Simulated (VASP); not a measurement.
Geometry relaxation, with input and output: NbRh (part 4 of 4)

The same run, continued: NbRh (4 atoms in the cell); Kohn-Sham DFT of a periodic cell, PBE, VASP PAW PBE potentials, recommended, release 54, no spin polarisation (VASP 6.6.1); cutoff 600 eV, 5×7×5 k-mesh, fermi-dirac of 0.05 eV. The structure derives from an entry of the Crystallography Open Database. It belongs to a series of runs on one base structure; here: pseudo_set = recommended, release 54.

Geometry of the input (Å; fractional positions):
```
4.5100  0.0000  0.0000
0.0000  2.8130  0.0000
0.0000  0.0000  4.8080
Rh 0.7500  0.5000  0.3280
Rh 0.2500  0.5000  0.6720
Nb 0.7500  0.0000  0.8180
Nb 0.2500  0.0000  0.1820
```

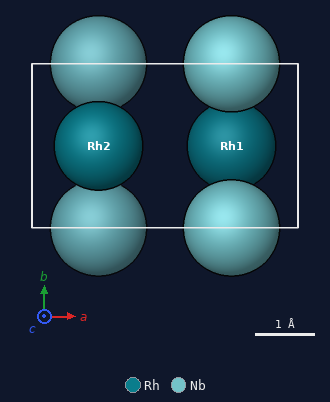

**Figure 1.** The geometry at step 6 of the log (spheres-only view of the cell of the calculation, along the c axis; atoms are numbered from 1 in the order of the input).

## Parts of OUTCAR, continued
```
 -----------------------------------------------------------------------------
  energy-cutoff  :      600.00
  volume of cell :       63.76
      direct lattice vectors                 reciprocal lattice vectors
     4.586860294  0.000000000  0.000000000     0.218014052  0.000000000 -0.000000000
     0.000000000  2.835914295  0.000000000     0.000000000  0.352619965  0.000000000
     0.000000000  0.000000000  4.901669715    -0.000000000  0.000000000  0.204012114

 POSITION                                       TOTAL-FORCE (eV/Angst)
 -----------------------------------------------------------------------------------
      3.44015      1.41796      1.52724         0.000000     -0.000000      0.007321
      1.14672      1.41796      3.37443        -0.000000      0.000000     -0.007321
      3.44015      0.00000      3.93455        -0.000000     -0.000000     -0.010259
      1.14672      0.00000      0.96712         0.000000     -0.000000      0.010259
 -----------------------------------------------------------------------------------
    total drift:                                0.000000     -0.000000      0.000000

  FREE ENERGIE OF THE ION-ELECTRON SYSTEM (eV)
  ---------------------------------------------------
  free  energy   TOTEN  =       -36.5410538104 eV

  energy  without entropy=      -36.4982767404  energy(sigma->0) =      -36.51966528

--------------------------------------- Ionic step       13  -------------------------------------------

 number of electron      56.0000006 magnetization

 Free energy of the ion-electron system (eV)
  ---------------------------------------------------
  ext. energy  EPLUGINS =         0.00000000
  ---------------------------------------------------
  free energy    TOTEN  =       -36.54111052 eV

  energy without entropy =      -36.49842641  energy(sigma->0) =      -36.51976846

 E-fermi :  11.6686     XC(G=0): -13.1373     alpha+bet :-18.9786

 val. band max:       11.6648247934   @ k =   0.2000   0.2857   0.2000
 cond. band min:      11.6816448276   @ k =   0.2000   0.1429   0.4000
 fundamental gap:      0.0168200342
 Fermi energy:        11.6686390820

 k-point     1 :       0.0000    0.0000    0.0000
  band No.  band energies     occupation
      1     -43.3508      2.00000
      2     -43.2877      2.00000
      3     -34.8252      2.00000
      4     -34.7816      2.00000
      5     -34.7322      2.00000
      6     -34.7233      2.00000
      7     -34.6161      2.00000
      8     -34.6019      2.00000
      9     -19.5678      2.00000
     10     -19.5401      2.00000
     11     -19.2937      2.00000
     12     -19.2287      2.00000
     13     -18.8163      2.00000
     14     -18.7664      2.00000
     15       4.6106      2.00000
     16       6.5407      2.00000
     17       6.6546      2.00000
     18       6.7370      2.00000
     19       6.9774      2.00000
     20       9.1636      2.00000
     21       9.2526      2.00000
     22       9.4998      2.00000
     23      10.0776      2.00000
     24      10.1912      2.00000
     25      10.1967      2.00000
     26      10.3515      2.00000
     27      11.0727      1.99999
     28      11.4526      1.97379
     29      11.5312      1.87972
     30      12.2896      0.00001
     31      12.9008      0.00000
     32      14.2548      0.00000
     33      15.1776      0.00000

 k-point     2 :       0.2000    0.0000    0.0000
  band No.  band energies     occupation
      1     -43.3456      2.00000
      2     -43.2946      2.00000
      3     -34.8188      2.00000
      4     -34.7886      2.00000
      5     -34.7256      2.00000
      6     -34.7235      2.00000
      7     -34.6146      2.00000
      8     -34.6032      2.00000
      9     -19.5760      2.00000
     10     -19.5402      2.00000
     11     -19.2855      2.00000
     12     -19.2472      2.00000
     13     -18.8126      2.00000
     14     -18.7723      2.00000
     15       5.0023      2.00000
     16       6.4174      2.00000
     17       6.6873      2.00000
     18       6.8151      2.00000
     19       7.6208      2.00000
     20       8.9154      2.00000
     21       9.4342      2.00000
     22       9.4570      2.00000
     23       9.4799      2.00000
     24      10.0811      2.00000
     25      10.1030      2.00000
     26      10.4159      2.00000
     27      10.9485      2.00000
     28      10.9895      2.00000
     29      12.0924      0.00042
     30      12.3771      0.00000
     31      12.5919      0.00000
     32      14.5425      0.00000
     33      14.8501      0.00000

 k-point     3 :       0.4000    0.0000    0.0000
  band No.  band energies     occupation
      1     -43.3312      2.00000
      2     -43.3117      2.00000
      3     -34.8072      2.00000
      4     -34.7984      2.00000
      5     -34.7216      2.00000
      6     -34.7197      2.00000
      7     -34.6109      2.00000
      8     -34.6066      2.00000
      9     -19.5755      2.00000
     10     -19.5536      2.00000
     11     -19.2778      2.00000
     12     -19.2720      2.00000
     13     -18.8019      2.00000
     14     -18.7865      2.00000
     15       5.9569      2.00000
     16       6.5494      2.00000
     17       6.7809      2.00000
     18       7.0802      2.00000
     19       7.9831      2.00000
     20       8.0037      2.00000
     21       9.2192      2.00000
     22       9.5244      2.00000
     23       9.7157      2.00000
     24       9.7814      2.00000
     25      10.2060      2.00000
     26      10.4014      2.00000
     27      10.5696      2.00000
     28      10.5920      2.00000
     29      11.7012      0.68506
     30      13.0150      0.00000
     31      13.0442      0.00000
     32      13.1899      0.00000
     33      14.3504      0.00000

 k-point     4 :       0.0000    0.1429    0.0000
  band No.  band energies     occupation
      1     -43.3300      2.00000
      2     -43.2666      2.00000
      3     -34.8196      2.00000
      4     -34.7765      2.00000
      5     -34.7275      2.00000
      6     -34.7189      2.00000
      7     -34.6587      2.00000
      8     -34.6451      2.00000
      9     -19.5504      2.00000
     10     -19.5211      2.00000
     11     -19.2762      2.00000
     12     -19.2125      2.00000
     13     -19.0152      2.00000
     14     -18.9570      2.00000
     15       5.1297      2.00000
     16       6.8717      2.00000
     17       7.0016      2.00000
     18       7.1292      2.00000
     19       7.3904      2.00000
     20       8.9746      2.00000
     21       9.0402      2.00000
     22       9.3578      2.00000
     23       9.8509      2.00000
     24       9.8983      2.00000
     25      10.2686      2.00000
     26      10.3875      2.00000
     27      10.9549      2.00000
     28      11.5004      1.93312
     29      11.6932      0.75945
     30      11.9520      0.00689
     31      12.2384      0.00002
     32      14.1330      0.00000
     33      14.3252      0.00000

 k-point     5 :       0.2000    0.1429    0.0000
  band No.  band energies     occupation
      1     -43.3245      2.00000
      2     -43.2733      2.00000
      3     -34.8141      2.00000
      4     -34.7834      2.00000
      5     -34.7217      2.00000
      6     -34.7189      2.00000
      7     -34.6575      2.00000
      8     -34.6465      2.00000
      9     -19.5554      2.00000
     10     -19.5221      2.00000
     11     -19.2687      2.00000
     12     -19.2278      2.00000
     13     -19.0092      2.00000
     14     -18.9625      2.00000
     15       5.4877      2.00000
     16       6.7614      2.00000
     17       7.1192      2.00000
     18       7.2923      2.00000
     19       7.8717      2.00000
     20       8.8637      2.00000
     21       9.0174      2.00000
     22       9.0798      2.00000
     23       9.4313      2.00000
     24       9.7843      2.00000
     25      10.1318      2.00000
     26      10.1519      2.00000
     27      11.0746      1.99999
     28      11.5840      1.68929
     29      11.7756      0.21087
     30      11.9938      0.00299
     31      12.5408      0.00000
     32      13.7420      0.00000
     33      14.2385      0.00000

 [... the levels of 18 k-points are left out ...]

 k-point    24 :       0.4000    0.4286    0.2000
  band No.  band energies     occupation
      1     -43.2210      2.00000
      2     -43.2021      2.00000
      3     -34.8294      2.00000
      4     -34.8252      2.00000
      5     -34.7898      2.00000
      6     -34.7775      2.00000
      7     -34.7002      2.00000
      8     -34.6977      2.00000
      9     -19.7266      2.00000
     10     -19.7015      2.00000
     11     -19.4698      2.00000
     12     -19.4540      2.00000
     13     -19.1750      2.00000
     14     -19.1474      2.00000
     15       6.9156      2.00000
     16       7.0404      2.00000
     17       7.2864      2.00000
     18       7.4452      2.00000
     19       7.9579      2.00000
     20       8.0408      2.00000
     21       8.4096      2.00000
     22       8.6077      2.00000
     23       9.4244      2.00000
     24      10.2103      2.00000
     25      10.9100      2.00000
     26      11.0012      2.00000
     27      11.2794      1.99917
     28      11.8086      0.11463
     29      12.1715      0.00009
     30      12.8697      0.00000
     31      13.2137      0.00000
     32      13.4369      0.00000
     33      14.8567      0.00000

 [... further k-points ...]

------------------------ aborting loop because EDIFF is reached ----------------------------------------

  FORCE on cell =-STRESS in cart. coord.  units (eV):
  Direction    XX          YY          ZZ          XY          YZ          ZX
  --------------------------------------------------------------------------------------
  -------------------------------------------------------------------------------------
  Total        0.0372054     -0.0135232      0.0499827      0.0000000      0.0000000      0.0000000
  in kB        0.9347228     -0.3397472      1.2557312      0.0000000      0.0000000      0.0000000
  external PRESSURE =       0.6169023 kB  Pullay stress =       0.0000000 kB

 VOLUME and BASIS-vectors are now :
 -----------------------------------------------------------------------------
  energy-cutoff  :      600.00
  volume of cell :       63.77
      direct lattice vectors                 reciprocal lattice vectors
     4.590677889  0.000000000 -0.000000000     0.217832752  0.000000000 -0.000000000
     0.000000000  2.834915859  0.000000000     0.000000000  0.352744155  0.000000000
     0.000000000  0.000000000  4.900231391     0.000000000  0.000000000  0.204071996

 POSITION                                       TOTAL-FORCE (eV/Angst)
 -----------------------------------------------------------------------------------
      3.44301      1.41746      1.52697        -0.000000     -0.000000     -0.002941
      1.14767      1.41746      3.37326         0.000000      0.000000      0.002941
      3.44301      2.83492      3.93176         0.000000     -0.000000      0.004257
      1.14767      2.83492      0.96847        -0.000000     -0.000000     -0.004257
 -----------------------------------------------------------------------------------
    total drift:                                0.000000      0.000000      0.000000

  FREE ENERGIE OF THE ION-ELECTRON SYSTEM (eV)
  ---------------------------------------------------
  free  energy   TOTEN  =       -36.5411105163 eV

  energy  without entropy=      -36.4984264071  energy(sigma->0) =      -36.51976846

 reached required accuracy - stopping structural energy minimisation
```

## CONTCAR
```
NbRh
   1.00000000000000
     4.5906778885819373    0.0000000000000000   -0.0000000000000000
     0.0000000000000000    2.8349158585512217    0.0000000000000000
     0.0000000000000000    0.0000000000000000    4.9002313908427233
  Rh              Nb
     2     2
Direct
     0.7500000000000000    0.5000000000000000    0.3116120150876294
     0.2500000000000000    0.5000000000000000    0.6883879849123705
     0.7500000000000000    1.0000000000000000    0.8023622734301816
     0.2500000000000000    1.0000000000000000    0.1976377265698183

  0.00000000E+00  0.00000000E+00  0.00000000E+00
  0.00000000E+00  0.00000000E+00  0.00000000E+00
  0.00000000E+00  0.00000000E+00  0.00000000E+00
  0.00000000E+00  0.00000000E+00  0.00000000E+00
```

## Trajectory as extended XYZ (Å, eV, eV/Å), 13 frames, from step=0 to step=12
```
4
Lattice="4.5100 0.0000 0.0000 0.0000 2.8130 0.0000 0.0000 0.0000 4.8080" Properties=species:S:1:pos:R:3:forces:R:3 step=0 energy=-36.36938
Rh    3.3825    1.4065    1.5770    0.0000   0.0000  -0.7370
Rh    1.1275    1.4065    3.2310    0.0000   0.0000   0.7370
Nb    3.3825    0.0000    3.9329    0.0000   0.0000  -0.4022
Nb    1.1275    0.0000    0.8751    0.0000   0.0000   0.4022
4
Lattice="4.7194 0.0000 0.0000 0.0000 2.8998 0.0000 0.0000 0.0000 5.0988" Properties=species:S:1:pos:R:3:forces:R:3 step=1 energy=-36.16418
Rh    3.5396    1.4499    1.6347    0.0000   0.0000  -0.2993
Rh    1.1799    1.4499    3.4641    0.0000   0.0000   0.2993
Nb    3.5396    2.8998    4.1502    0.0000   0.0000  -0.4264
Nb    1.1799    2.8998    0.9486    0.0000   0.0000   0.4264
4
Lattice="4.5854 0.0000 0.0000 0.0000 2.8443 0.0000 0.0000 0.0000 4.9127" Properties=species:S:1:pos:R:3:forces:R:3 step=2 energy=-36.47799
Rh    3.4391    1.4221    1.5970    0.0000   0.0000  -0.5160
Rh    1.1464    1.4221    3.3158    0.0000   0.0000   0.5160
Nb    3.4391    0.0000    4.0108    0.0000   0.0000  -0.4294
Nb    1.1464    0.0000    0.9020    0.0000   0.0000   0.4294
4
Lattice="4.5830 0.0000 0.0000 0.0000 2.8433 0.0000 0.0000 0.0000 4.9093" Properties=species:S:1:pos:R:3:forces:R:3 step=3 energy=-36.47811
Rh    3.4372    1.4216    1.5963    0.0000   0.0000  -0.5215
Rh    1.1457    1.4216    3.3131    0.0000   0.0000   0.5215
Nb    3.4372    0.0000    4.0082    0.0000   0.0000  -0.4289
Nb    1.1457    0.0000    0.9011    0.0000   0.0000   0.4289
4
Lattice="4.5756 0.0000 0.0000 0.0000 2.8177 0.0000 0.0000 0.0000 4.9397" Properties=species:S:1:pos:R:3:forces:R:3 step=4 energy=-36.51541
Rh    3.4317    1.4089    1.5810    0.0000   0.0000  -0.2539
Rh    1.1439    1.4089    3.3587    0.0000   0.0000   0.2539
Nb    3.4317    0.0000    4.0131    0.0000   0.0000  -0.2817
Nb    1.1439    0.0000    0.9265    0.0000   0.0000   0.2817
4
Lattice="4.5716 0.0000 0.0000 0.0000 2.8041 0.0000 0.0000 0.0000 4.9559" Properties=species:S:1:pos:R:3:forces:R:3 step=5 energy=-36.52099
Rh    3.4287    1.4020    1.5727    0.0000   0.0000  -0.1197
Rh    1.1429    1.4020    3.3832    0.0000   0.0000   0.1197
Nb    3.4287    0.0000    4.0157    0.0000   0.0000  -0.2048
Nb    1.1429    0.0000    0.9402    0.0000   0.0000   0.2048
4
Lattice="4.5807 0.0000 0.0000 0.0000 2.8269 0.0000 0.0000 0.0000 4.9367" Properties=species:S:1:pos:R:3:forces:R:3 step=6 energy=-36.53594
Rh    3.4355    1.4134    1.5505    0.0000   0.0000  -0.0327
Rh    1.1452    1.4134    3.3861    0.0000   0.0000   0.0327
Nb    3.4355    0.0000    3.9824    0.0000   0.0000  -0.1303
Nb    1.1452    0.0000    0.9543    0.0000   0.0000   0.1303
4
Lattice="4.5859 0.0000 0.0000 0.0000 2.8399 0.0000 0.0000 0.0000 4.9257" Properties=species:S:1:pos:R:3:forces:R:3 step=7 energy=-36.53829
Rh    3.4394    1.4199    1.5379    0.0000   0.0000   0.0152
Rh    1.1465    1.4199    3.3878    0.0000   0.0000  -0.0152
Nb    3.4394    0.0000    3.9634    0.0000   0.0000  -0.0888
Nb    1.1465    0.0000    0.9623    0.0000   0.0000   0.0888
4
Lattice="4.5677 0.0000 0.0000 0.0000 2.8352 0.0000 0.0000 0.0000 4.8724" Properties=species:S:1:pos:R:3:forces:R:3 step=8 energy=-36.53439
Rh    3.4258    1.4176    1.5121    0.0000   0.0000   0.0492
Rh    1.1419    1.4176    3.3603    0.0000   0.0000  -0.0492
Nb    3.4258    0.0000    3.9049    0.0000   0.0000   0.0428
Nb    1.1419    0.0000    0.9674    0.0000   0.0000  -0.0428
4
Lattice="4.5790 0.0000 0.0000 0.0000 2.8381 0.0000 0.0000 0.0000 4.9053" Properties=species:S:1:pos:R:3:forces:R:3 step=9 energy=-36.54061
Rh    3.4342    1.4190    1.5281    0.0000   0.0000   0.0278
Rh    1.1447    1.4190    3.3772    0.0000   0.0000  -0.0278
Nb    3.4342    0.0000    3.9411    0.0000   0.0000  -0.0443
Nb    1.1447    0.0000    0.9642    0.0000   0.0000   0.0443
4
Lattice="4.5787 0.0000 0.0000 0.0000 2.8380 0.0000 0.0000 0.0000 4.9047" Properties=species:S:1:pos:R:3:forces:R:3 step=10 energy=-36.54061
Rh    3.4341    1.4190    1.5278    0.0000   0.0000   0.0291
Rh    1.1447    1.4190    3.3769    0.0000   0.0000  -0.0291
Nb    3.4341    0.0000    3.9405    0.0000   0.0000  -0.0413
Nb    1.1447    0.0000    0.9643    0.0000   0.0000   0.0413
4
Lattice="4.5869 0.0000 0.0000 0.0000 2.8359 0.0000 0.0000 0.0000 4.9017" Properties=species:S:1:pos:R:3:forces:R:3 step=11 energy=-36.54105
Rh    3.4401    1.4180    1.5272    0.0000   0.0000   0.0073
Rh    1.1467    1.4180    3.3744    0.0000   0.0000  -0.0073
Nb    3.4401    0.0000    3.9345    0.0000   0.0000  -0.0103
Nb    1.1467    0.0000    0.9671    0.0000   0.0000   0.0103
4
Lattice="4.5907 0.0000 -0.0000 0.0000 2.8349 0.0000 0.0000 0.0000 4.9002" Properties=species:S:1:pos:R:3:forces:R:3 step=12 energy=-36.54111
Rh    3.4430    1.4175    1.5270    0.0000   0.0000  -0.0029
Rh    1.1477    1.4175    3.3733    0.0000   0.0000   0.0029
Nb    3.4430    2.8349    3.9318    0.0000   0.0000   0.0043
Nb    1.1477    2.8349    0.9685    0.0000   0.0000  -0.0043
```

## Summary

| quantity | value |
| --- | --- |
| outcome | converged |
| space group (tolerance 0.01 Å) | Pmma (51) |
| electrons treated | 56 |
| free energy | −36.5411 eV |
| Fermi energy | 11.669 eV |
| gap on the k-point mesh | none (metallic) |
| pressure | 0.06 GPa |
| final volume | 63.77 Å³ |
| largest force (length of the vector) at the end | 0.004 eV/Å |
| final cell | a = 4.591 Å, b = 2.835 Å, c = 4.900 Å, α = 90.00°, β = 90.00°, γ = 90.00° |
| wall time | 14 min |
| peak memory | 0.21 GiB |

Hardware: one MPI rank of AMD EPYC 9R45 (Zen 5). The host was shared with other jobs.
